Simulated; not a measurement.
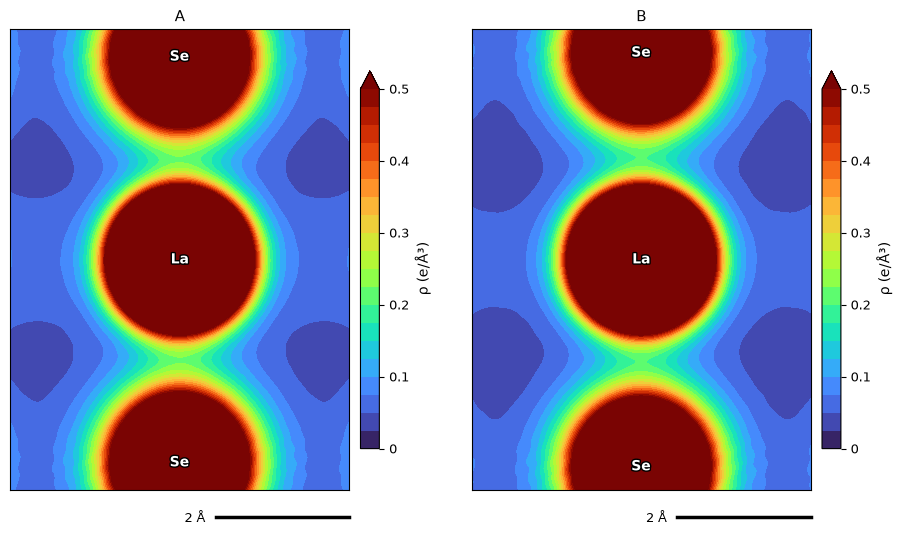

LaSe. The valence pseudo-density of two cells that differ in size, on the (101̄) plane of each (indices in the axes of the calculation cell), at one length scale and on one colour scale: B has 29.5 Å³ an atom and A 27.8.

Theory: Kohn-Sham DFT of a periodic cell, PBE, built-in PAW.

In a PAW calculation such maps are meaningful between the atoms, not at the nuclei.

The larger cell:

```
CELL_PARAMETERS angstrom
0.00000 3.08943 3.08943
3.08943 0.00000 3.08943
3.08943 3.08943 0.00000
ATOMIC_POSITIONS crystal
La 0.00000 0.00000 0.00000
Se 0.50000 0.50000 0.50000
```

The smaller cell: a = 4.285 Å, b = 4.285 Å, c = 4.285 Å, α = 60.00°, β = 60.00°, γ = 60.00°.

> What changes from the larger cell to the smaller?

From the larger cell to the smaller, La–Se goes from 3.09 to 3.03 Å, and the density at its midpoint from 0.2 to 0.22 e/Å³; the pressure goes from −2.2 to 1.7 GPa.

Of two timed runs behind this (PBE single point; inputs of 2 atoms), the shorter took 2.5 s of wall time and the longer 2.6 s, on one thread of Intel Xeon at 2.3 GHz. The hosts were shared, so the times are rough. The program was a development build.
